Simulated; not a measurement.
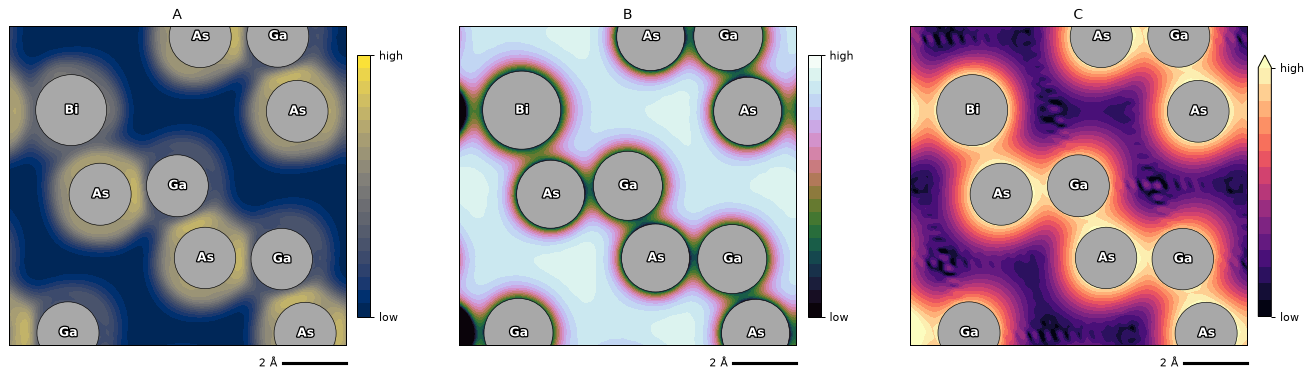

Ga14BiAs17 (cell with a defect): 3 fields on the (100) plane of the calculation cell, with unlabelled colour scales. Grey discs cover the atomic cores.

Level of theory: DFT PBE, scalar-relativistic, plane waves, PAW.

> Which field does each panel show? The fields are: electron localisation function, electrostatic potential energy of an electron and valence pseudo-density.

Panel A: electron localisation function. Panel B: electrostatic potential energy of an electron (low next to the atoms, rising into the space between them). Panel C: valence pseudo-density. From the grid: Ga–As (2.43 Å): ρ is about 0.48 e/Å³ halfway; the ELF peaks at about 0.80 between the atoms; localised, covalent bonding. Bi–As (2.81 Å): ρ at the midpoint is about 0.36 e/Å³; the ELF is about 0.50 at the midpoint and 0.35 at its lowest between the atoms.

Cost: the PBE relaxation behind this (32 atoms in its input) needed 2.1 min of wall time on 8 threads of AMD EPYC 7R13 (Zen 3), with a peak memory of 4.1 GiB. The host was shared, so the time is rough. The program was a development build.
